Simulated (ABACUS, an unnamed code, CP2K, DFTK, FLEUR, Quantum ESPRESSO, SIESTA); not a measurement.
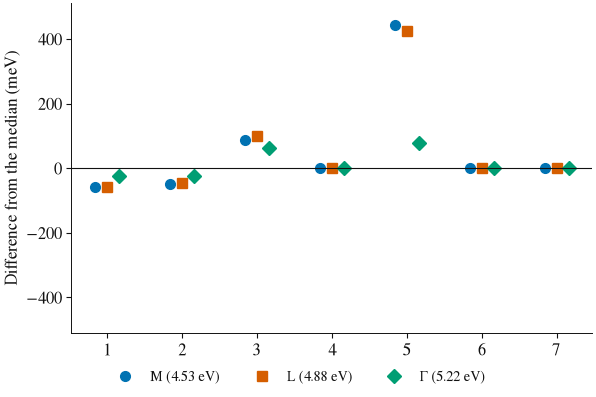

Lowest conduction level at each named k point, counted from the valence-band top at Γ, for C, space group P6_3/mmc, 8 atoms in the cell; a = 2.522 Å, c = 8.237 Å (hexagonal axes). Seven programs ran PBE (no spin polarisation, no spin-orbit coupling) on the same cell and 12×12×4 k mesh. The plot shows each result less the median of the plane-wave and all-electron runs, which the legend gives. The smallest gap over all k points computed is less than these values: 4.47 eV in ABACUS, from the valence top at Γ to the conduction bottom at (−0.417, 0.417, 0) in reduced coordinates.

### The programs are ABACUS, the unnamed code, CP2K, DFTK, FLEUR, Quantum ESPRESSO and SIESTA. Which number lies farthest out, and which program is it likely to be?

Number 5, off by +444 meV at M; it is CP2K (local basis). The numbers: 1 FLEUR; 2 Quantum ESPRESSO; 3 SIESTA; 4 DFTK; 5 CP2K; 6 the unnamed code; 7 ABACUS.

The plane-wave and all-electron programs (ABACUS, Quantum ESPRESSO, the unnamed code, DFTK and FLEUR) agree within 60 meV at these points; some share their pseudopotentials, which pulls the median their way. SIESTA departs by up to +99 meV (at L) and CP2K departs by up to +444 meV (at M).

| program | kind | valence electrons | M (eV) | L (eV) | Γ (eV) |
| --- | --- | --- | --- | --- | --- |
| FLEUR | all-electron | – | 4.466 | 4.824 | 5.195 |
| Quantum ESPRESSO | plane waves | 32 | 4.476 | 4.834 | 5.196 |
| SIESTA | local basis | 32 | 4.611 | 4.980 | 5.281 |
| DFTK | plane waves | 32 | 4.525 | 4.881 | 5.220 |
| CP2K | local basis | 32 | 4.969 | 5.305 | 5.298 |
| unnamed code | plane waves | 32 | 4.525 | 4.882 | 5.220 |
| ABACUS | plane waves | 32 | 4.525 | 4.882 | 5.220 |

Settings. all-electron, Fermi-Dirac smearing of 0.05 eV (FLEUR). SSSP 1.3 efficiency PBE, 748 eV cutoff, Fermi-Dirac smearing of 0.05 eV (Quantum ESPRESSO). PseudoDojo 0.4 standard (PBE files), DZP (energy shift 0.003 Ry) basis, Fermi-Dirac smearing of 0.05 eV (SIESTA). dojo.nc.sr.pbe.v0_4_1.standard.upf (PBE), 1116 eV cutoff, Fermi-Dirac smearing of 0.05 eV (DFTK). POTENTIAL_UZH C GTH-PBE-q4; TZVP-MOLOPT-PBE-GTH basis, Fermi-Dirac smearing of 0.05 eV (CP2K). PseudoDojo stringent (PBE files), 1116 eV cutoff, Fermi-Dirac smearing of 0.05 eV (unnamed code). PseudoDojo NC SR 0.4.1 PBE standard, 1116 eV cutoff, Fermi-Dirac smearing of 0.05 eV (ABACUS 3.10.1).

LDA, GGA and most meta-GGA functionals understate gaps. This is a hexagonal form of diamond, not graphite. SIESTA and CP2K: the basis of atomic orbitals isn't converged, which shifts gaps and empty levels.

Wall-clock times with 8 atoms in the input: PBE band structure in the unnamed code, 10 s on 2 threads. The hosts were shared, so the times are rough. The unnamed code was a development build. The version of Quantum ESPRESSO was 7.5.
